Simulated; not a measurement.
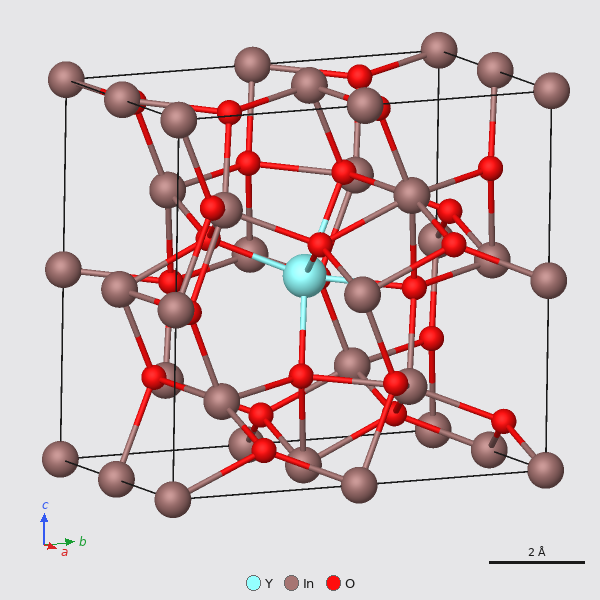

Shown here is a ball-and-stick view of the crystal, taken slightly off an axis. The supercell is drawn as a box. The host is In$_{2}$O$_{3}$, in a cell of 40 sites, and the cell is neutral.

> Describe the defect.

Yttrium on an indium site (a substitutional impurity). It is bonded to six O at about 2.2 to 2.3 Å.

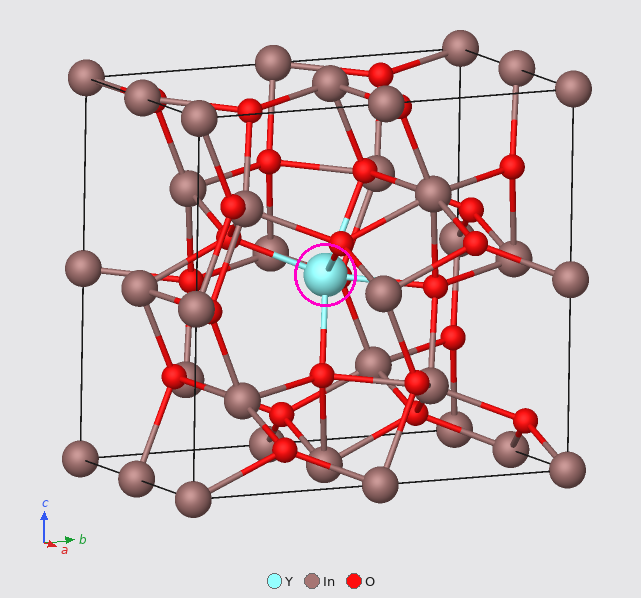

The same cell with a ring at the defect's site.

The atoms were relaxed in the host's cell with DFT PBE, scalar-relativistic, plane waves, PAW.

The PBE relaxation behind this (40 atoms in its input) took 34 s (wall time) on 8 threads of Arm Neoverse V1, with a peak memory of 1.5 GiB. The machine was shared, and the program was a development build.
